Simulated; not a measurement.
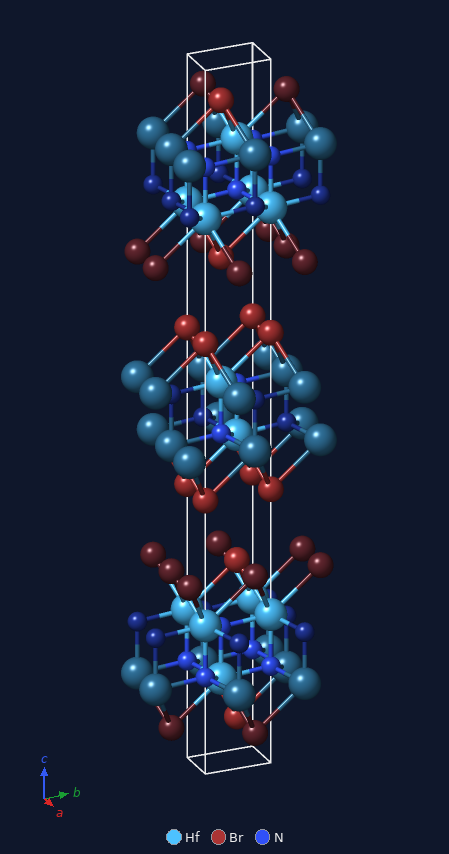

A ball-and-stick rendering, viewed slightly off an axis. Thin lines show the conventional unit cell, with boundary atoms drawn in all their periodic places. Atoms just outside the outline that bond to atoms inside are added, in fainter colours.

HfBrN, space group R-3m (No. 166), a = 3.603 Å, b = 3.603 Å, c = 29.343 Å, α = 90.00°, β = 90.00°, γ = 120.00°. The structure comes from a structure listed in the Materials Project. Earlier steps of the study, as a rule a relaxation of our own, may have changed the cell and positions, so they can lie some per cent off the listed ones. It was the input of a calculation with the program.

This one geometry was computed with an electronic-structure code (DFT, plane waves, PAW) at six levels of theory: PBE, r2SCAN, LDA, HSE06, PBE0 and dielectric-dependent PBE0 (fraction 1/eps_inf of PBE).

Which level gives the highest pressure at this volume, and what does that say about its equilibrium volume?

Answer. Highest: PBE (3.4 GPa), which points to the largest equilibrium volume. Lowest, with the smallest volume: LDA (-4.6 GPa). Levels within 0.5 GPa of each other can't be told apart.

How does the band gap change with the level of theory?

Answer. LDA: a gap of 1.72 eV, indirect; PBE: a gap of 1.83 eV, indirect; r2SCAN: a gap of 2.13 eV, indirect; HSE06: a gap of 2.79 eV, indirect; dielectric-dependent PBE0 (fraction 1/eps_inf of PBE): a gap of 2.99 eV, indirect; PBE0: a gap of 3.51 eV, indirect.

Collect the results in a table.

Answer.
| level | cutoff (eV) | k-mesh of the run's cell | gap (eV) | pressure (GPa) |
| --- | --- | --- | --- | --- |
| PBE | 420 | 8×8×8 | 1.83 | 3.4 |
| r2SCAN | 500 | 8×8×8 | 2.13 | 1.2 |
| LDA | 420 | 8×8×8 | 1.72 | -4.6 |
| HSE06 | 420 | 6×6×6 | 2.79 | 1.1 |
| PBE0 | 420 | 6×6×6 | 3.51 | 1.2 |
| dielectric-dependent PBE0 (fraction 1/eps_inf of PBE) | 420 | 6×6×6 | 2.99 | 1.8 |

Gaps are taken on the k-mesh, the band path or extra points of each run.

Timing: 6 timed runs behind this (inputs of 6 atoms) took 5.6 s to 6.7 min of wall time each (median 2.8 min), on 4 threads of Arm Neoverse V2. For example: LDA single point, 5.6 s; PBE single point, 5.8 s; r2SCAN single point, 11 s; PBE0 single point, 5.5 min; HSE06 single point, 5.7 min. Launch command of the longest: `dft run input.yaml --threads 4 --pin off --max-ram 5529MiB --backend cpu --events-out ev --progress --plain --runs-dir out`. The times give a sense of scale, and aren't a controlled comparison. The hosts were shared, and the program was a development build.
